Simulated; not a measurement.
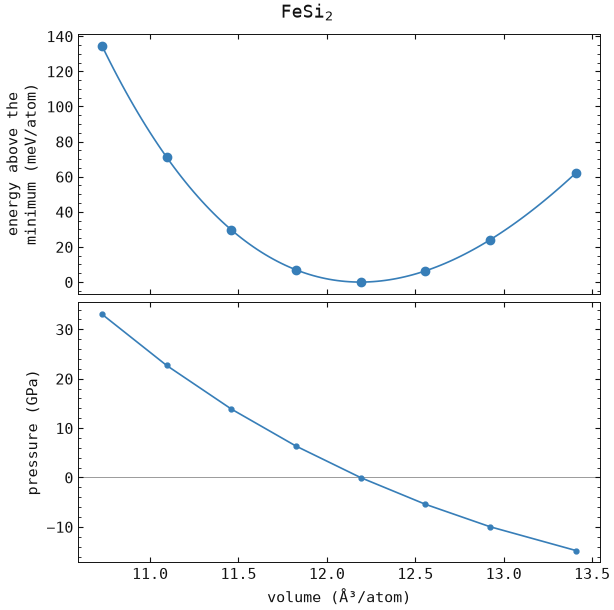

Computed with an electronic-structure code: third-order Birch-Murnaghan fit to density functional energies at scaled volumes of the given relaxed cell, shape and atoms relaxed at each volume (as far as symmetry leaves them free); energies count from the fitted minimum; plane waves with PAW datasets, Γ-centred k mesh. Level: PBEsol, no spin polarisation.

```json
{"setting": "wave cutoff", "value": "420 eV"}
{"setting": "k mesh", "value": "16×16×8"}
{"setting": "occupations", "value": "Gaussian"}
{"setting": "smearing width", "value": "0.1 eV"}
```

Cell as given: a = 2.676 Å, b = 2.676 Å, c = 5.106 Å, α = 90.00°, β = 90.00°, γ = 90.00°; 3 atoms.

**Figure.** Energy above the minimum and pressure against volume for FeSi₂, space group P4/mmm (No. 123).

A third-order Birch–Murnaghan fit gives V0 = 12.19 Å³/atom, B0 = 195 GPa and B′ = 4.5. The energy above the minimum is 134.5 meV/atom at volume 10.728 Å³/atom and 62.3 meV/atom at 13.411 Å³/atom; the lowest computed point is at volume 12.191 Å³/atom (−0.1 meV/atom), in a single well. The pressure falls from 33.06 GPa at volume 10.728 Å³/atom to −14.81 GPa at 13.411 Å³/atom, and changes sign near 12.19 Å³/atom. The solid is metallic at every point.

Note: no spin polarisation, a magnetic state may lie lower.

Wall time of the runs with 3 atoms in the input, where recorded: PBEsol fixed-volume relaxation (7 runs), 67 to 86 s each; PBEsol cell relaxation, 88 s. They ran on one thread of Intel Xeon at 2.5 GHz (Skylake/Cascade Lake). This isn't a like-for-like benchmark. The hosts were shared with other jobs. The program was a development build.
